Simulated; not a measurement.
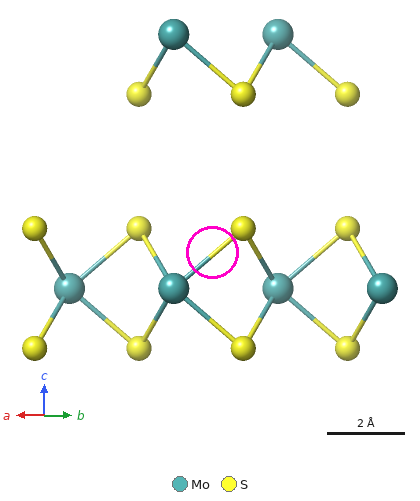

Perfect MoS2. A ball-and-stick model of the atoms within 6.0 Å of one point, in a slice 5.0 Å thick across the line of sight, seen along [110].

Method: DFT PBE+D3(BJ), scalar-relativistic, plane waves, PAW. Set-up: plane-wave cutoff 420 eV; k-point mesh 2 × 2 × 2; occupations gaussian; smearing width 0.01 eV; mesh shifted by (0.5, 0.5, 0.5); no spin polarisation. The cell is small and the k-mesh coarse, so the numbers are rough. A uniform background neutralises the charged cell. The axes drawn are those of the host's conventional cell.

An extra fluorine atom is put between the host's atoms (an interstitial) at the ringed place, in charge state −1. The supercell has 36 sites, and the atoms are relaxed at the host's cell.

**How do the neighbours respond?**

The F atom starts with 3 S at 1.87 to 2.03 Å, 3 Mo at 1.95 to 2.10 Å around its place and ends with 3 Mo at 2.03 Å. Of the host's atoms, a molybdenum atom moves furthest from its site, by 0.21 Å.

The relaxed defect, seen from the same direction:

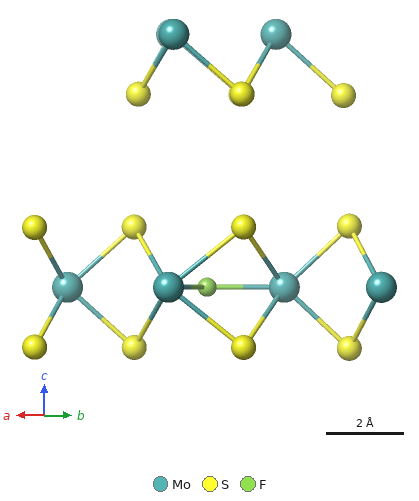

Wall time of the runs, where recorded: PBE+D3(BJ) single point (36 atoms), 5.1 s; PBE+D3(BJ) relaxation (37 atoms), 31 s. They ran on 4 threads of AMD EPYC 9R45 (Zen 5). The times give a sense of scale, and aren't a controlled comparison. The machines were shared, so the times are rough. The program was a development build.
